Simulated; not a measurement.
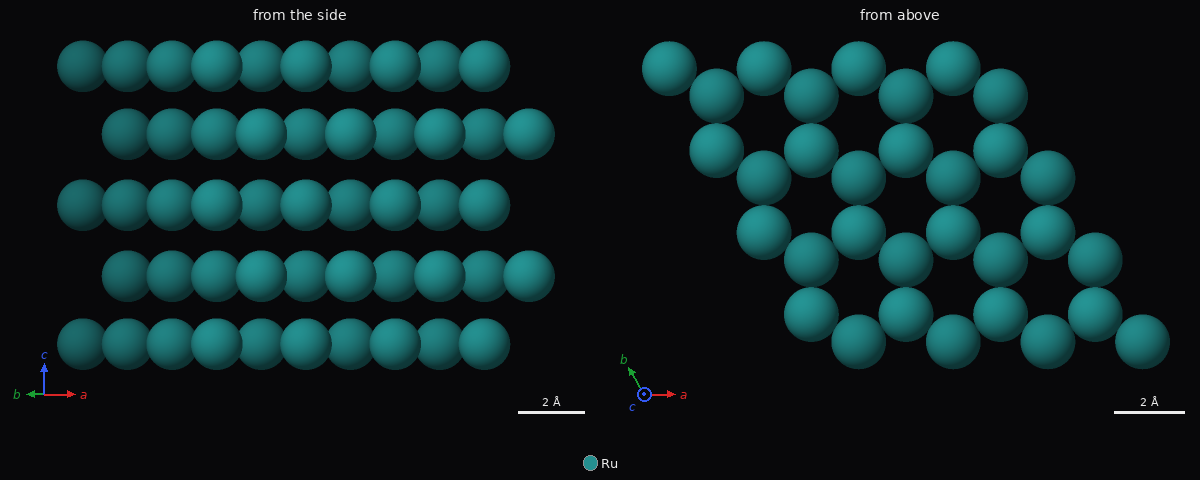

A spheres-only picture of a periodic slab, seen from the side and from above. The surface normal points up in side views; the vacuum is left out. 4×4 cells are drawn in the plane, with atoms at the edges repeated.

The cell holds 5 Ru. The slab was cut from bulk Ru (P6_3/mmc).

How far does the slab extend along the normal?

About 8 Å from the lowest to the highest atom.

Go down through the slab and list the planes.

Five planes: Ru / Ru / Ru / Ru / Ru.

Which crystal face is exposed?

(0 0 1).

Calculation details: DFT PBE, scalar-relativistic, plane waves, PAW; a plane-wave cutoff of 420 eV, Brillouin-zone sampling on a 15×15×1 mesh, Gaussian smearing of 0.1 eV, no spin polarisation.

What work functions does the calculation give?

4.95 eV on both faces.

The structure was taken from a structure based on an entry of the Crystallography Open Database, from which, or from its relaxed cell, a slab was cut. The atoms were relaxed in a fixed cell with the program, DFT PBE, scalar-relativistic, plane waves, PAW.

The PBE relaxation behind this (5 atoms in its input) took 2.2 min of wall time on one thread of Arm Neoverse N1, with a peak memory of 0.43 GiB. Command: `dft run input.yaml --threads 1 --pin off --max-ram 2560MiB --backend cpu --events-out ev --progress --plain --runs-dir out`. The host was shared, and the program was a development build.
